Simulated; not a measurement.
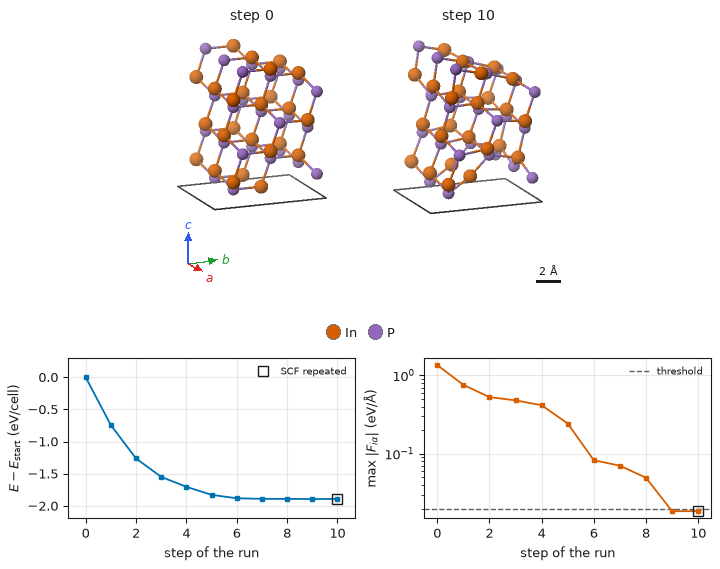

First and last geometry of a relaxation of a slab of composition InP (cut from the F-43m phase), with the history of the run. Style: ball-and-stick. Shown: the 2 × 1 repeat of the cell, outlined in the plane, without the vacuum (origin shifted), slightly off an axis.

Case: (2 1 1) slab, atoms relaxed. The slab is the (2 1 1) face of InP.

These are results of DFT PBEsol, scalar-relativistic, plane waves, PAW, not measurements. Set-up: plane-wave cutoff 420 eV; k-point mesh 8 × 4 × 1; occupations gaussian; smearing width 0.05 eV; no spin polarisation; dipole correction; atoms relaxed in a fixed cell; force threshold 0.02 eV/Å; at most 60 steps.

> Did the run converge, and what did it change?

It converged. An In atom moves most relative to the structure's centre: 1.17 Å at 34° to the normal (+c side). By element the largest moves are In 1.17 Å, P 0.36 Å. The lattice vectors keep their values. Near-neighbour distances that change, for instance: In–P 2.545 → 2.369 Å, In–P 2.545 → 2.389 Å, In–P 2.545 → 2.669 Å, In–P 2.545 → 2.428 Å. Among the angles between lasting bonds that change: P–In–P 109.5° → 169.2°, In–P–In 109.5° → 85.2°, In–P–In 109.5° → 89.4°. After 9 accepted moves (10 points after the start) the energy has fallen by 1.893 eV per cell of the calculation. Largest force component: 1.4 eV/Å at the start, 0.019 eV/Å at the end. 1 step only repeated the SCF at the same geometry. The run may lie on a higher electronic state than the lowest, so the end point isn't shown to be the ground-state structure. Cost: 11 min on 2 threads of Intel(R) Xeon(R) 6975P-C (Granite Rapids) (shared host), peak memory 2.4 GiB.
